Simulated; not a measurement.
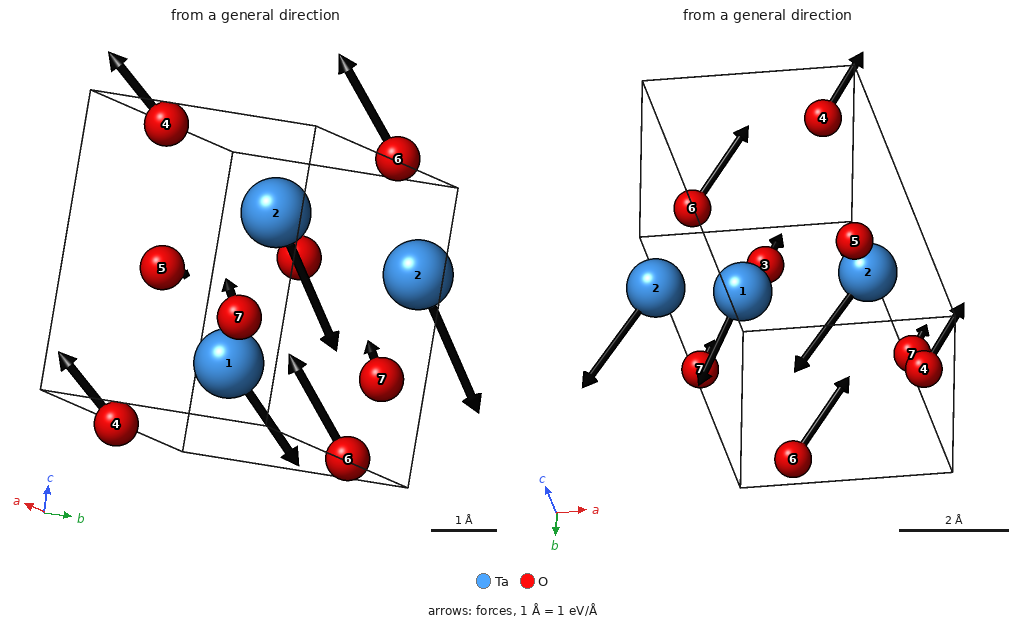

View from two general directions, drawn as a spheres-only model. The lines enclose the cell (the run's own, in a reduced setting); boundary atoms appear with their images. The arrows are the computed forces on the atoms.

System: Ta2O5. The calculation used DFT r2SCAN, scalar-relativistic, plane waves, PAW, with plane waves up to 500 eV, k-points about 0.28 Å⁻¹ apart, Gaussian smearing of 0.05 eV, no spin polarisation.

Question: Would an optimiser stop at this geometry?

Answer: No. The atoms still feel forces of up to about 1.9 eV/Å, far above a usual threshold of 0.01 to 0.03 eV/Å.

Question: Where does the largest force act?

Answer: Ta2, about 1.9 eV/Å.

The structure comes from a structure listed in the Materials Project. The cell was then strained or its atoms displaced on purpose. It was run through an electronic-structure code as a DFT input.

The r2SCAN single point behind this (7 atoms in its input) took 15 s of wall time on 2 threads of Intel Xeon 6975P-C (Granite Rapids), with a peak memory of 0.69 GiB. The host was shared, and the program was a development build.
